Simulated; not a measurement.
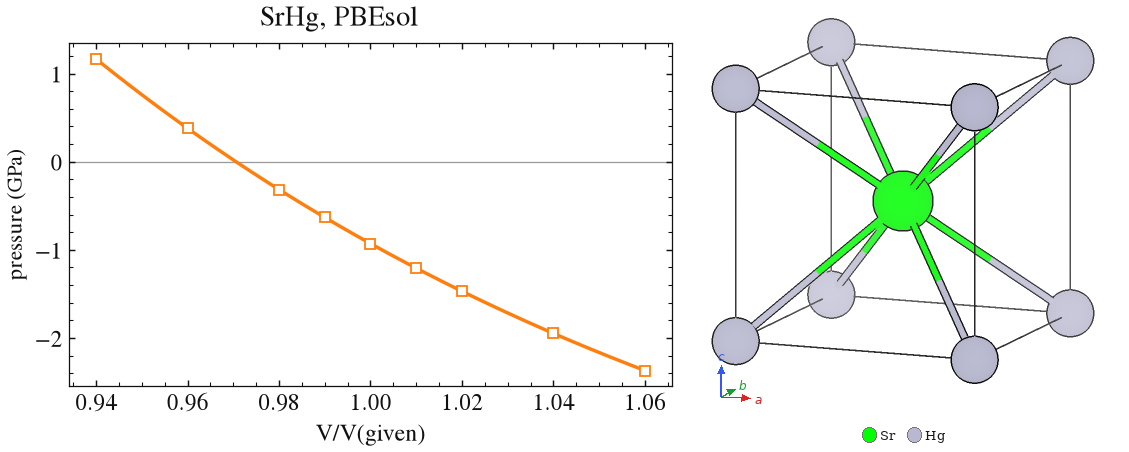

Figure. Pressure against V/V(given) for SrHg, space group Pm-3m (No. 221). The conventional cell is drawn beside the plot.

V(given) is 30.93 Å³/atom.

The pressure falls from 1.165 GPa at V/V(given) 0.94 to −2.369 GPa at 1.06, and changes sign near 0.97. The volume at zero pressure from a fit of the pressures is 30 Å³/atom. The bulk modulus from that fit is 33.6 GPa.

Method: periodic Kohn-Sham DFT of a crystal at fixed atoms, scaled to the stated factor times the given cell; pressure positive in compression. Level: PBEsol, no spin-orbit coupling.

method frozen-core PAW; relativity scalar; k mesh 8×8×8; occupations Fermi–Dirac; smearing width 0.08 eV; wave cutoff 420 eV; PAW set soft_2.

Cell as given: a = 3.955 Å, b = 3.955 Å, c = 3.955 Å, α = 90.00°, β = 90.00°, γ = 90.00°; 2 atoms.

Limits of the calculation: PAW files made with PBE; no spin-orbit coupling on heavy atoms.

Time and hardware: 9 timed runs behind this (inputs of 2 atoms) took 4.5 to 13 s of wall time each (median 4.5 s), on one thread of Arm Neoverse V2. The hosts were shared with other jobs. The program was a development build.
